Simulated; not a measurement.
System: Ba2Bi3.

Space group Immm.

```
Ba Bi
1.0
     4.81860    0.00000    0.00000
     0.00000    7.98900    0.00000
     0.00000    0.00000    9.98200
Ba Bi
4 6
Cartesian
  2.4093 0.0000 7.2320
  0.0000 3.9945 2.2410
  2.4093 0.0000 2.7500
  0.0000 3.9945 7.7410
  2.4093 3.9945 4.9910
  0.0000 0.0000 0.0000
  2.4093 5.6179 0.0000
  0.0000 1.6234 4.9910
  2.4093 2.3711 0.0000
  0.0000 6.3656 4.9910
```

All numbers below come from DFT PBE, scalar-relativistic, plane waves, PAW.

### Predict the deformation density (crystal less neutral atoms): where will charge gather?

Bi–Bi (3.25 Å): Δρ is +0.012 e/Å³ at the midpoint. Over the whole cell, outside the masked cores, the largest gain, 0.04 e/Å³, lies 1.1 Å from a bismuth nucleus, and the largest loss lies at the edge of the masked core of Bi. In all about 0.17 e an atom is rearranged against the free atoms. Bader charges: Ba +1.17 and Bi −0.91 to −0.53 e. Among metals such charges hang on how the charge between the atoms is shared out.

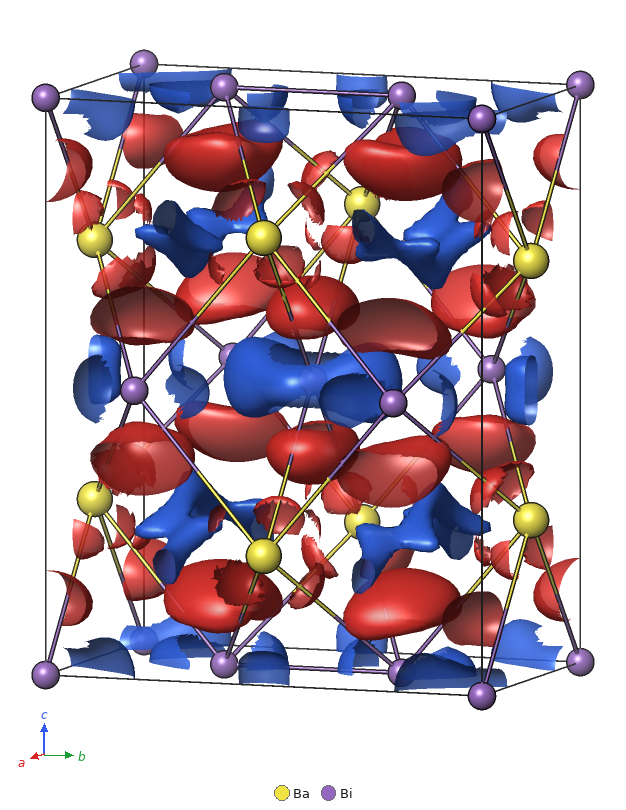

Computed deformation density: red surfaces at +0.015 and blue ones at −0.015 e/Å³, in the conventional cell seen slightly off an axis (the regions close to the nuclei are left out).

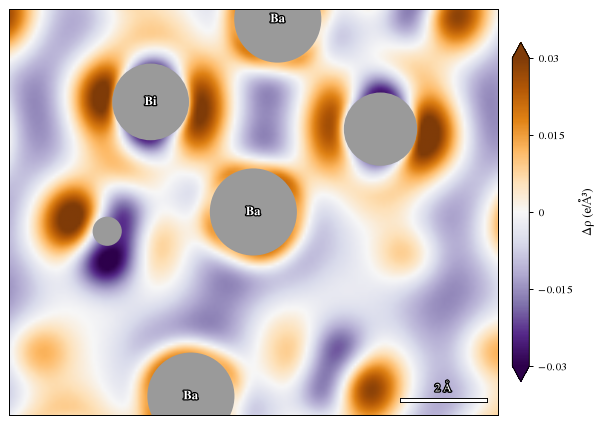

Computed deformation density: a map on the (111) plane of the conventional cell, with grey discs over the atomic cores.

Cores are masked to 1.0 Å (Ba) and 0.9 Å (Bi).

In a PAW calculation such maps are meaningful between the atoms, not at the nuclei.

The run took 67 s on 2 threads of Arm Neoverse N1, with other jobs on the host, peak memory 0.77 GiB.
